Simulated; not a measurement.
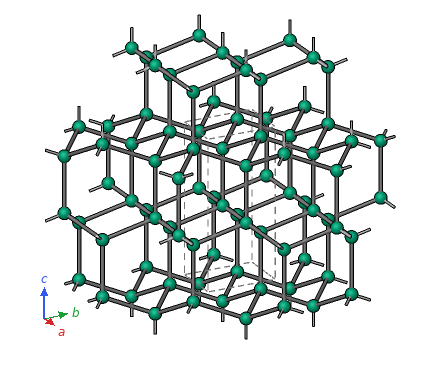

The picture shows a finite piece of the underlying net of a crystal structure, nodes on the atoms' positions. Nodes are coloured by topological kind. Edges to nodes outside the piece are drawn as stubs.

Classify the net: periodicity, connectivity, name.

A uninodal 4-connected, three-periodic net. It is the lon net, known from lonsdaleite, wurtzite and tridymite.

Give point symbol and coordination sequence.

6^6, sequence 4, 12, 25, 44, 67, 96.

Origin of the net. System GaSb (space group P6_3mc, No. 186); source of the atomic positions: coordinates from a relaxation with the program, DFT PBE, scalar-relativistic, plane waves, PAW; the starting structure was generated, so it need not be a known form of this composition. Bonds are taken as Ga–Sb below 3 Å; no other contact counts. Atoms with one bond or none are removed and atoms with two bonds are replaced by edges, until no such atom is left. Ga and Sb are 4-connected nodes.

The PBE cell relaxation behind this (4 atoms in its input) took 4.4 min on one thread of Arm Neoverse N1, with a peak memory of 0.53 GiB. The host was shared with other jobs. The program was a development build.
